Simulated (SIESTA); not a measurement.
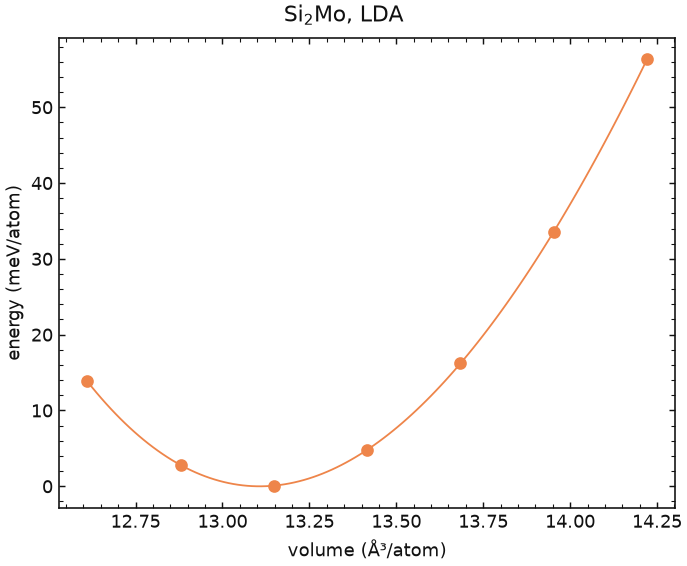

The plot gives the computed energy against volume for Si₂Mo, space group I4/mmm (No. 139).

Starting cell:
```
Mo Si
1.0
    -1.60000    1.60000    3.93050
     1.60000   -1.60000    3.93050
     1.60000    1.60000   -3.93050
Mo Si
1 2
Direct
  0.00000 0.00000 0.00000
  0.66700 0.66700 0.00000
  0.33300 0.33300 0.00000
```

Computed with SIESTA 5.4.2: DFT in numerical atomic orbitals with pseudopotentials, no spin polarisation; energies at scaled volumes of the given cell, shape and fractions fixed, counted from the fit's minimum, third-order Birch-Murnaghan fit. Level: LDA.

```
         setting                                                                     value
          k mesh                                                                  12×12×12
     occupations                                                               Fermi–Dirac
  smearing width                                                                   0.05 eV
      potentials  PseudoDojo 0.4 standard, converted to PSML, two zetas on semicore shells
program settings                                             basis DZP, mesh cutoff 800 Ry
```

This calculation gives: equilibrium volume 13.11 Å³/atom and bulk modulus 221 GPa.

Now the level changes from LDA to PBEsol. Predict the effect.

The equilibrium volume rises from 13.11 to 13.33 Å³/atom (+1.7 %) and the bulk modulus falls from 221 to 215 GPa (−2.7 %).

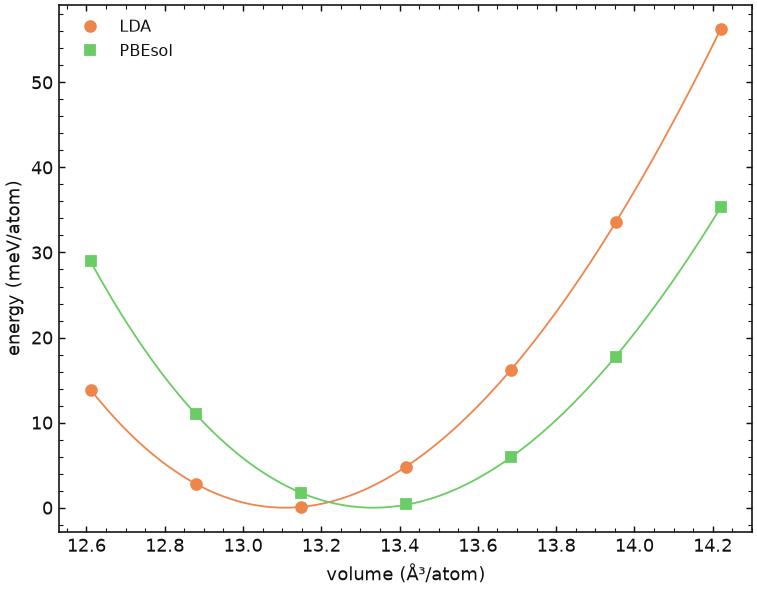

The two results together.

For both, limits of the calculation: mulliken charges of long orbitals; the atomic fractions, and in a volume scan the shape, are frozen while scaling, which makes layered, chain and framework solids too stiff.

V0 and the bulk modulus come from third-order Birch–Murnaghan fits.

Wall-clock times with 3 atoms in the input, where recorded: LDA single point (6 runs), 2.7 to 3.6 min each; PBEsol single point (7 runs), 4.2 to 5.9 min each; LDA equation of state, 22 min; PBEsol equation of state, 35 min. They ran on one thread of Arm Neoverse V2 or Intel Xeon Platinum 8375C (Ice Lake). Each time covers all that its run computed. The hosts were shared with other jobs.
